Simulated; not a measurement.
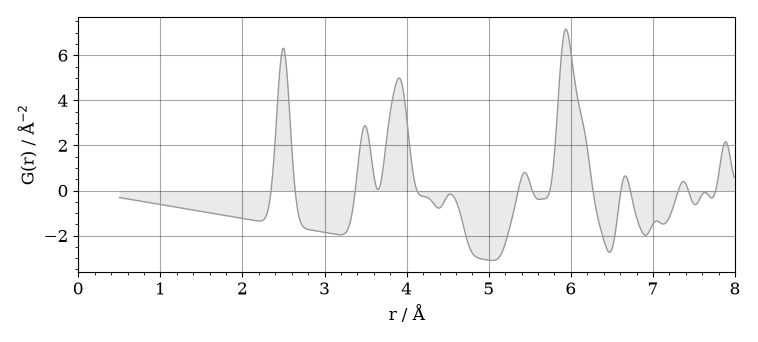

Simulated neutron pair distribution function, G(r) = R(r)/r − 4πρ₀r, summed over the atomic distances of the structure with each pair weighted by the product of the tabulated coherent neutron scattering lengths (natural isotope mix where the element has one); every distance is a Gaussian of σ = 0.08 Å. No termination ripples are included.

Candidate polymorphs:

A. 
```
Ge
1.0
     5.61206    0.00000    0.00000
     0.00000    5.61206    0.00000
     0.00000    0.00000    5.61206
Ge
8
Direct
  0.00000 0.00000 0.00000
  0.50000 0.50000 0.50000
  0.25000 0.00000 0.50000
  0.75000 0.00000 0.50000
  0.50000 0.25000 0.00000
  0.50000 0.75000 0.00000
  0.00000 0.50000 0.25000
  0.00000 0.50000 0.75000
```

B. 
```yaml
crystal:
  lattice:
    - [5.90459, 0.00000, 0.00000]
    - [0.00000, 5.90459, 0.00000]
    - [0.00000, 0.00000, 6.99514]
  atoms:
    - { symbol: Ge, position: [0.08975, 0.08975, 0.00000] }
    - { symbol: Ge, position: [0.41025, 0.58975, 0.75000] }
    - { symbol: Ge, position: [0.91025, 0.91025, 0.50000] }
    - { symbol: Ge, position: [0.58975, 0.41025, 0.25000] }
    - { symbol: Ge, position: [0.17236, 0.37076, 0.25966] }
    - { symbol: Ge, position: [0.12924, 0.67236, 0.00966] }
    - { symbol: Ge, position: [0.82764, 0.62924, 0.75966] }
    - { symbol: Ge, position: [0.87076, 0.32764, 0.50966] }
    - { symbol: Ge, position: [0.67236, 0.12924, 0.99034] }
    - { symbol: Ge, position: [0.62924, 0.82764, 0.24034] }
    - { symbol: Ge, position: [0.32764, 0.87076, 0.49034] }
    - { symbol: Ge, position: [0.37076, 0.17236, 0.74034] }
```

Origins: A, the input geometry of an electronic-structure calculation (not necessarily at equilibrium); the starting structure was generated, so it need not be a known form of this composition; B, the geometry relaxed with the program, DFT, PBEsol, plane waves (420 eV) with PAW, scalar-relativistic.

### Which candidate gives this PDF?

Candidate B, Ge, P4_32_12 (first clear peaks at 2.50 Å (Ge–Ge) and 3.49 Å (Ge–Ge)). A would give first clear peaks at 2.81 Å (Ge–Ge) and 3.14 Å (Ge–Ge).

Run times: of two timed runs behind this (inputs of 8 to 12 atoms), the shorter took 3.6 s of wall time and the longer 11 s, on 4 threads of Arm Neoverse V2 or Intel Xeon Platinum 8375C (Ice Lake). Among them: PBEsol relaxation, 11 s. Launch command: `dft run input.yaml --threads 4 --pin off --max-ram 8192MiB --backend cpu --events-out ev --progress --plain --runs-dir out`. The hosts were shared, and the program was a development build.
